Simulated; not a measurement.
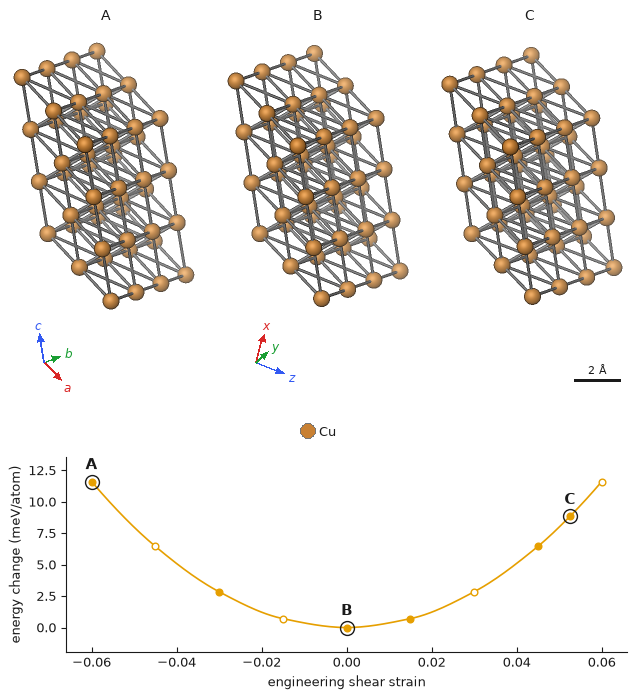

Energy scan for crystalline Cu (I4/mmm), in which the cell is strained in shear in the xz plane, with the atoms kept at their fractional coordinates. x, y and z are the Cartesian axes of the input. The lettered frames are marked on the plot. Hollow markers are points alike by symmetry, not computed again. A ball-and-stick model of the cell of the calculation, repeated 2 × 3 × 3 with one cell outlined, seen slightly off an axis.

The calculation used an electronic-structure code, DFT PBE, scalar-relativistic, plane waves, PAW. Set-up: plane-wave cutoff 420 eV; k-point mesh 30 × 30 × 30; occupations gaussian; smearing width 0.15 eV; no spin polarisation. Energies (free energies at the smearing named) are counted from the relaxed crystal.

Describe the profile.

Answer. Of the computed points the lowest is at the strain 0.00, 0.0 meV/atom. At the ends of the scan the energy is 11.6 meV/atom (−0.06) and 11.6 meV/atom (0.06). The curvature at zero strain, (1/V) d²E/dε², is about 84 GPa; it is C₅₅ with clamped ions. The distortion takes the space group from I4/mmm to C2/m. At the strain −0.06 the cell of the drawing goes a 2.502 → 2.551 Å, b 2.502 → 2.453 Å, c 2.502 → 2.551 Å, β 107.7° → 109.3°.

Time and hardware: 6 of the runs behind this (PBE single point) took 13 to 48 s of wall time each (median 45 s), on one thread of Intel Xeon Platinum 8488C (Sapphire Rapids). Launch command: `dft run input.yaml --threads 1 --pin off --max-ram 2560MiB --backend cpu --events-out ev --progress --plain --runs-dir out`. The hosts were shared with other jobs. The program was a development build.
